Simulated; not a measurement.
## AlGa$_{3}$As$_{4}$: single-point calculation

- system: AlGa$_{3}$As$_{4}$ (P3m1, 8 atoms in the cell)
- method: DFT r2SCAN, scalar-relativistic, plane waves, PAW, no spin polarisation

The structure was made by swapping elements on the sites of another compound; it need not be a known phase. It belongs to a series of runs on one base structure; here: In -> Al, N -> As on all its sites. Figures and captions count atoms from 1; the log counts them from 0 in places.

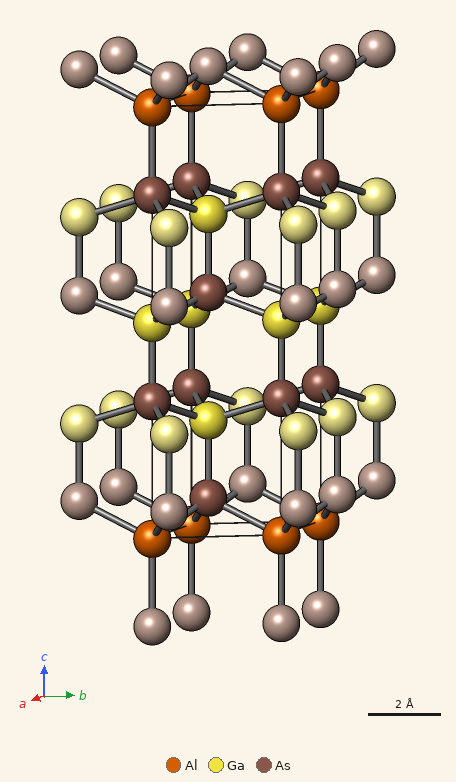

Figure 1. The structure as given in the input (ball-and-stick view of the cell of the calculation, seen slightly off an axis; neighbours outside the cell are drawn fainter). Near neighbours in the crystal (not all of them lie inside the picture): Al has 4 As at 2.36 to 2.47 Å; Ga has 4 As at 2.18 to 2.25 Å; As has 3 Al at 2.36 Å and 1 Ga at 2.18 Å; As has 4 Ga at 2.21 to 2.25 Å; As has 1 Al at 2.47 Å and 3 Ga at 2.25 Å.

Key numbers:

| quantity | value |
| --- | --- |
| outcome | converged |
| space group (tolerance 0.01 Å) | P3m1 (156) |
| electrons treated | 102 |
| free energy | −31370.0814 eV |
| Fermi energy | 11.553 eV |
| gap on the k-point mesh | 1.16 eV |
| pressure | 28.79 GPa |
| largest force (length of the vector) | 3.473 eV/Å |
| hardware | 2 threads of Oxide Virtual Turin-like (Zen 5), 32 GiB of memory available, shared host |
| wall time | 13 s (CPU time 24 s) |
| peak memory | 0.78 GiB |

Notes:

The cell is under a pressure of 29 GPa at this level, so it is not at its volume of zero pressure.

Input file:
```yaml
crystal:
  lattice:
    - [3.7101357124, 0.0, 0.0]
    - [-1.8550678562, 3.2130717784, 0.0]
    - [0.0, 0.0, 12.1730299025]
  atoms:
    - { symbol: Al, position: [0.0, 0.0, 0.9981797115] }
    - { symbol: Ga, position: [0.6666666667, 0.3333333333, 0.259485315] }
    - { symbol: Ga, position: [0.6666666667, 0.3333333333, 0.7377092299] }
    - { symbol: Ga, position: [0.0, 0.0, 0.4984600077] }
    - { symbol: As, position: [0.6666666667, 0.3333333333, 0.0800988601] }
    - { symbol: As, position: [0.6666666667, 0.3333333333, 0.555974854] }
    - { symbol: As, position: [0.0, 0.0, 0.3167826188] }
    - { symbol: As, position: [0.0, 0.0, 0.795110403] }
basis:
  ecutwfc: 500
kpoints:
  mp_grid: { grid: [6, 6, 2] }
hamiltonian:
  xc: r2scan
scf:
  occupations: { method: gaussian, width: 0.1 }
output:
  forces: true
  stress: true
  eigenvalues: true
```

Command:
```bash
dft run input.yaml --threads 2 --pin off --max-ram 5120MiB --backend cpu --events-out ev --progress --plain --runs-dir out
```

The program's output:
```
Engine: dft, x86_64-unknown-linux-gnu
Pseudopotentials: kind: paw
Pseudopotential: Al, paw, valence charge 3, recommended cutoff 500 eV (meta_gga), Al.paw
Pseudopotential: Ga, paw, valence charge 13, recommended cutoff 500 eV (meta_gga), Ga.paw
Pseudopotential: As, paw, valence charge 15, recommended cutoff 500 eV (meta_gga), As.paw
Functional definition: r2SCAN
  parameter k0 = 0.174
  parameter k1 = 0.065
  parameter a1 = 4.9479
  exchange = r2scan_x(k0 = k0, k1 = k1, a1 = a1)
  correlation = r2scan_c
Crystal: 8 atoms, lattice volume = 145.114 Å³
Basis set: ecut = 500 eV, 3657 PW (Γ), exchange–correlation on 120×120×360 points (64 copies of the dense FFT grid, shifted against one another)
Bands: 62, of which v1, the nominal top of the filled ones, is band 51 counted from 1 (50 counted from 0)
Symmetry: 6 space group operations
Space group: P3m1 (ITA 156), of the structure as read, at distance tolerance 5.3e-5 Å
k-points: 14 of 72 (time reversal used)
Non-local potential: Al, projectors of the file, l = 0: 2, l = 1: 2, l = 2: 1
Non-local potential: Ga, projectors of the file, l = 0: 2, l = 1: 2, l = 2: 3, l = 3: 1
Non-local potential: As, projectors of the file, l = 0: 2, l = 1: 2, l = 2: 3, l = 3: 1
PAW form: soft (Blöchl's): semilocal exchange-correlation on the pseudo side does not see the compensation charge
PAW frozen core: Al, regenerated for the run's functional (the file was generated under x = pbe(κ = 0.804, μ = 0.2195149727645171), c = pbe(β = 0.06672455060314922))
PAW frozen core: Ga, regenerated for the run's functional (the file was generated under x = pbe(κ = 0.804, μ = 0.2195149727645171), c = pbe(β = 0.06672455060314922))
PAW frozen core: As, regenerated for the run's functional (the file was generated under x = pbe(κ = 0.804, μ = 0.2195149727645171), c = pbe(β = 0.06672455060314922))
PAW one-centre angular grid: Al, 302 points (default); XC on 160 Gauss nodes
PAW one-centre angular grid: Ga, 590 points (default); XC on 160 Gauss nodes
PAW one-centre angular grid: As, 590 points (default); XC on 160 Gauss nodes
Initial density: superposition of atomic densities (neutral atoms: chi_scale 0, normalization atom), corrected by the library's trained network
Initial wavefunctions: pseudopotential atomic-orbital guess
Functional: x = r2scan, c = r2scan; τ floored in thin density (d = 2e-4 eV/Å³)
SCF iter   1: F=—  HF=-31369.964665 eV  |F-HF|=—  |Δ(HF+E_count)|=         —  Δρ=7.31e-3  dr2=5.51e-2  dr2_τ=5.33e-2  ethr=1.77e-3  ⟨swp⟩=6.7  Hψ=3522  notcnv=0  defer=1
preconditioner: auto → Resta (q_TF=auto, 2.573 Å⁻¹)  ε∞=3.4  [insulator: Δε(μ)=1.152 eV  Ē_g=15.649 eV  σ=0.100 eV  W_gap=1.00  n_scr=50 (ndim 8)  ℏωp=24.3 eV  f_vac=0.028  D(μ)=0.00/eV (n_scr^D=0)  ε∞_Penn≈3.4]
SCF iter   2: F=—  HF=-31370.081843 eV  |F-HF|=—  |Δ(HF+E_count)|=   1.17e-1  Δρ=2.52e-3  dr2=8.21e-3  dr2_τ=1.64e-4  ethr=5.40e-5  ⟨swp⟩=2.0  Hψ=1814  notcnv=0  defer=62
SCF iter   3: F=—  HF=-31370.081408 eV  |F-HF|=—  |Δ(HF+E_count)|=   4.35e-4  Δρ=1.89e-3  dr2=3.62e-3  dr2_τ=2.56e-5  ethr=8.05e-6  ⟨swp⟩=2.0  Hψ=1240  notcnv=0  defer=34
automatic band count: iteration 3 solves 60 bands in place of 62: the levels show a gap, and the empty bands left out lie too high to hold charge; the band table lists the bands solved (type scf.n_extra_bands for more)
SCF iter   4: F=—  HF=-31370.081566 eV  |F-HF|=—  |Δ(HF+E_count)|=   1.58e-4  Δρ=4.60e-4  dr2=4.88e-4  dr2_τ=5.32e-6  ethr=3.55e-6  ⟨swp⟩=2.1  Hψ=1229  notcnv=0  defer=34
SCF iter   5: F=—  HF=-31370.081388 eV  |F-HF|=—  |Δ(HF+E_count)|=   1.78e-4  Δρ=1.51e-4  dr2=2.59e-5  dr2_τ=6.15e-7  ethr=4.79e-7  ⟨swp⟩=2.0  Hψ=1520  notcnv=0  defer=34
SCF iter   6: F=—  HF=-31370.081415 eV  |F-HF|=—  |Δ(HF+E_count)|=   2.67e-5  Δρ=4.92e-5  dr2=4.66e-6  dr2_τ=7.10e-8  ethr=2.54e-8  ⟨swp⟩=2.6  Hψ=1231  notcnv=0  defer=34
SCF iter   7: F=—  HF=-31370.081416 eV  |F-HF|=—  |Δ(HF+E_count)|=   1.57e-6  Δρ=1.60e-5  dr2=4.68e-7  dr2_τ=4.23e-9  ethr=4.56e-9  ⟨swp⟩=2.0  Hψ=1478  notcnv=0  defer=34
SCF iter   8: F=-31370.081416 eV  HF=-31370.081416 eV  |F-HF|=1.68e-9  |Δ(HF+E_count)|=   6.95e-8  Δρ=4.24e-6  dr2=3.28e-8  dr2_τ=3.39e-10  ethr=9.80e-11  ⟨swp⟩=9.6  Hψ=3615  notcnv=0
SCF 1 converged in 8 iterations: F = -31370.081416 eV  dr2 = 3.28e-8
  greatest PAW one-centre occupation: 0.999 electrons in one spin orbital (limit 2), on the As atom at site 5 (counted from 0), in its partial waves of l = 2
```

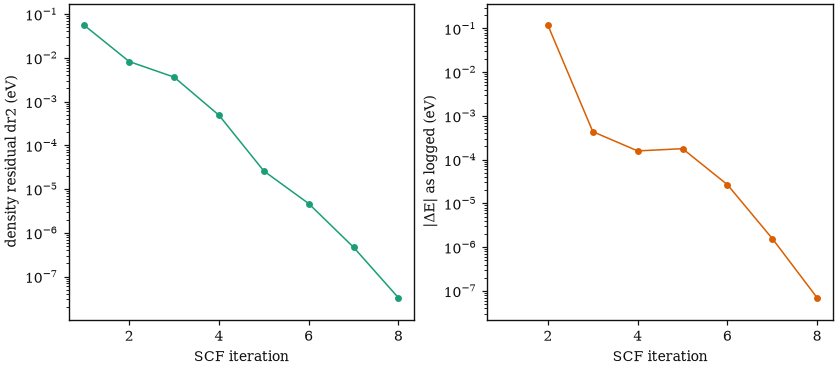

Figure 2. Convergence of the self-consistent field: density residual dr2 and size of the energy change against the SCF iteration. The residual falls at every step.

```
SCF converged after 8 iterations
Free energy (F): -31370.081416 eV
Harris-Foulkes:  -31370.081416 eV  (|F-HF|=1.68e-9)
Internal energy: -31370.081416 eV  (E = F + TS)
E sigma→0 (E₀):  -31370.081416 eV
Fermi energy:    11.553220 eV
--- Per-component energies (eV) ---
  E_band       = -1008.642346
  E_kinetic    = 813.906931
  E_local      = -14991.486671  (includes V_loc(G=0)·N_el)
  E_nonlocal   = -1391.745971
  E_hartree    = 7743.519537
  E_xc         = -537.763425
  E_vxc        = -570.752561  (∫ρ·V_xc dr)
  E_paw        = -13868.800116  (= ΣΔE_a)
  E_vpaw       = -384.493437  (= ΣTr[D̂ρ^β])
  E_aug_tail   = -0.000142  (compensation charges beyond the density's cutoff)
  E_vtau       = 28.896441  (kinetic-family band-sum trace: ∫τ·v_τ [+ j·A + Jᵃ·Aᵃ] dr)
  E_ewald      = -9129.862610
  E_core_change = -7.848949  (= ΣΔE_core)
  E_smearing   = -0.000000  (= −TS)
  E_closure    = 0.000000  (closes the sum)
  Σ components = -31370.081416   (vs F -31370.081416, Δ=0.00e0)
--- Forces (eV/Å), atoms counted from 1 ---
  atom   1  Al     0.00000000     0.00000000    -0.20249720
  atom   2  Ga     0.00000000    -0.00000000     0.65183438
  atom   3  Ga     0.00000000    -0.00000000     0.81403831
  atom   4  Ga     0.00000000     0.00000000     0.46112781
  atom   5  As     0.00000000     0.00000000    -3.47286097
  atom   6  As     0.00000000    -0.00000000    -0.44436251
  atom   7  As     0.00000000     0.00000000    -0.54008441
  atom   8  As     0.00000000     0.00000000     2.73286974
  max |Σ_I F_I| component: 6.52e-5 eV/Å
--- Stress (GPa, compression-positive) ---
       26.941877       0.000000       0.000000
        0.000000      26.941877      -0.000000
       -0.000000      -0.000000      32.483454
  P = ⅓ Tr σ = 28.7891 GPa (287.891 kbar)
--- Band table (eV; the first three rows and the last of 14) ---
  k-point 0: bands = ["-25.3985", "-25.3917", "-25.3917", "-25.3757", "-25.3692", "-25.3692", "-25.3673", "-25.3673", "-25.3445", "-25.3445", "-25.2624", "-25.2624", "-25.2418", "-25.2301", "-25.2301", "-24.7255", "-24.6910", "-24.6910", "-24.6458", "-24.6458", "-5.3280", "-5.2318", "-5.1143", "-5.0584", "-5.0584", "-5.0398", "-5.0398", "-4.9847", "-4.9847", "-4.9128", "-4.9128", "-4.8872", "-4.8872", "-4.8316", "-4.8316", "-4.3679", "-3.4484", "-2.6406", "-1.3218", "2.7624", "5.8936", "6.4562", "9.0516", "9.0516", "9.7446", "9.7446", "10.2438", "10.2438", "10.7109", "10.9755", "10.9755", "12.4605", "13.3457", "13.7986", "14.6385", "14.6665", "14.6665", "15.5138", "15.5346", "15.5346"]
  k-point 1: bands = ["-25.3985", "-25.3917", "-25.3917", "-25.3757", "-25.3692", "-25.3692", "-25.3673", "-25.3673", "-25.3446", "-25.3446", "-25.2624", "-25.2624", "-25.2418", "-25.2301", "-25.2301", "-24.7255", "-24.6910", "-24.6910", "-24.6458", "-24.6458", "-5.3283", "-5.2303", "-5.1180", "-5.0584", "-5.0584", "-5.0398", "-5.0398", "-4.9847", "-4.9847", "-4.9128", "-4.9128", "-4.8872", "-4.8872", "-4.8316", "-4.8316", "-4.3244", "-3.6237", "-2.2440", "-1.6678", "3.5288", "4.1776", "8.6307", "9.0898", "9.0898", "9.1191", "9.5885", "9.5885", "10.5313", "10.5313", "10.7976", "10.7976", "12.4881", "13.2300", "14.4620", "14.7315", "14.7315", "15.0249", "15.2359", "15.2359", "15.6835"]
  k-point 2: bands = ["-25.3980", "-25.3920", "-25.3910", "-25.3751", "-25.3695", "-25.3686", "-25.3675", "-25.3669", "-25.3448", "-25.3442", "-25.2626", "-25.2615", "-25.2412", "-25.2304", "-25.2299", "-24.7250", "-24.6914", "-24.6911", "-24.6458", "-24.6448", "-5.3295", "-5.2466", "-5.1260", "-5.1008", "-5.0437", "-5.0325", "-5.0222", "-4.9879", "-4.9670", "-4.9218", "-4.9114", "-4.8999", "-4.8859", "-4.8440", "-4.8306", "-3.9355", "-3.0795", "-2.3123", "-1.0503", "3.0182", "5.7529", "6.2246", "7.0038", "7.9940", "8.3565", "8.4020", "8.9902", "9.1026", "9.6556", "10.2296", "10.5480", "13.2271", "13.8640", "14.3382", "14.8904", "15.3630", "15.4743", "15.8779", "16.0933", "16.5137"]
  k-point 13: bands = ["-25.3960", "-25.3912", "-25.3905", "-25.3729", "-25.3685", "-25.3685", "-25.3669", "-25.3664", "-25.3442", "-25.3442", "-25.2611", "-25.2607", "-25.2391", "-25.2304", "-25.2302", "-24.7230", "-24.6922", "-24.6919", "-24.6437", "-24.6432", "-5.3397", "-5.3218", "-5.1712", "-5.1136", "-5.0243", "-4.9945", "-4.9797", "-4.9539", "-4.9291", "-4.9224", "-4.9105", "-4.9014", "-4.8904", "-4.8571", "-4.8410", "-1.0069", "-0.9775", "-0.6469", "-0.5650", "2.9482", "3.0040", "3.2403", "4.6379", "4.8580", "5.2136", "6.4504", "6.9469", "7.4416", "7.6774", "7.8362", "7.9631", "13.3559", "13.7836", "15.0277", "15.0707", "15.6482", "15.6802", "17.9855", "18.0662", "18.0776"]
```

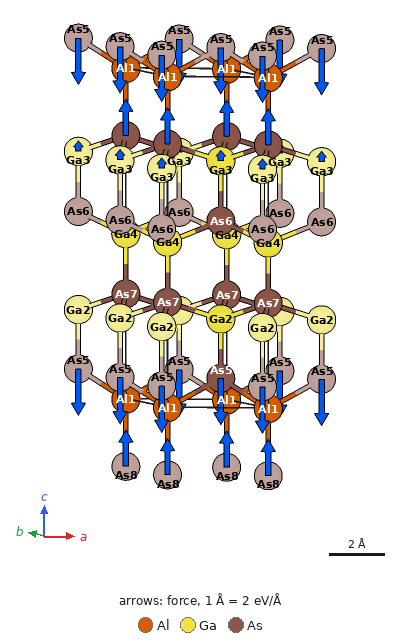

Figure 3. Forces on the atoms as blue arrows (ball-and-stick view of the cell of the calculation, seen at an oblique angle; neighbours outside the cell are drawn fainter; atoms are numbered from 1 in the order of the input); the smallest are left out. The largest act on As5 (3.47 eV/Å); As8 (2.73 eV/Å). The geometry is not a stationary point of this energy.
